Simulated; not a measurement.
System: MnPt.

Space group P4/mmm; the calculation finds a residual pressure of about 4 GPa at this fixed cell; spin-polarised. Net moment 4.4 μB in the 2-atom cell of the calculation; other magnetic orders weren't tried. Spin-orbit coupling, left out here, splits and shifts the levels of such heavy elements, by tenths of an eV up to several eV. r2SCAN tends to overestimate the moments of metals.

```
Mn Pt
1.0
     2.83000    0.00000    0.00000
     0.00000    2.83000    0.00000
     0.00000    0.00000    3.66000
Mn Pt
1 1
Direct
  0.00000 0.00000 0.00000
  0.50000 0.50000 0.50000
```

Level of theory: DFT r2SCAN, scalar-relativistic, plane waves, PAW.

**What makes up the frontier states of this crystal?**

The calculation finds no gap at the Fermi level. The states at the Fermi level: Mn 3d (45 %), Pt 5d (30 %) and Mn 4s (15 %) by Löwdin projection on a minimal orbital set; in space Pt about 55 % and Mn about 45 %.

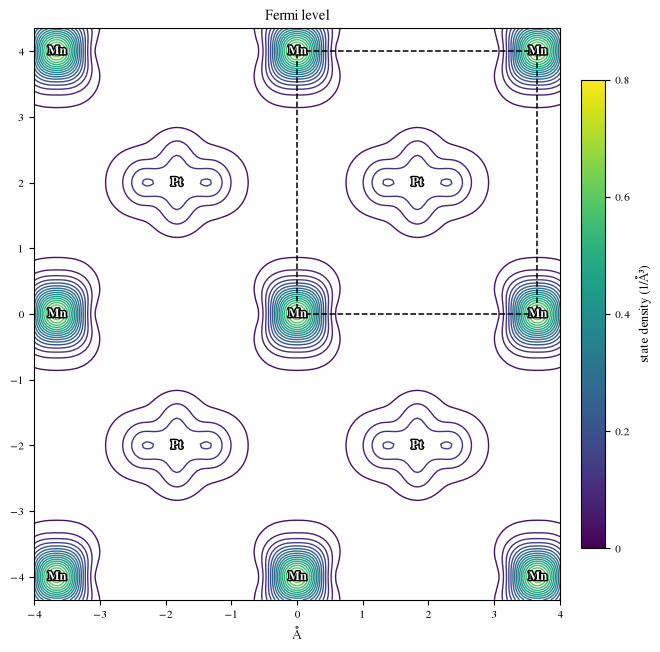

Computed densities of these states (window −0.25 to +0.25 eV about the Fermi level) on the (110) plane of the conventional cell.

Core electrons are frozen (PAW), so the fields are smoothed inside the atomic spheres.

Run times: of two timed runs behind this (inputs of 2 atoms), the shorter took 11 s of wall time and the longer 36 s, on 2 threads of Intel Xeon at 2.7 GHz. Launch command: `dft run input.yaml --threads 2 --pin off --max-ram 4096MiB --backend cpu --events-out ev --progress --plain --runs-dir out`. The hosts were shared with other jobs. The program was a development build.
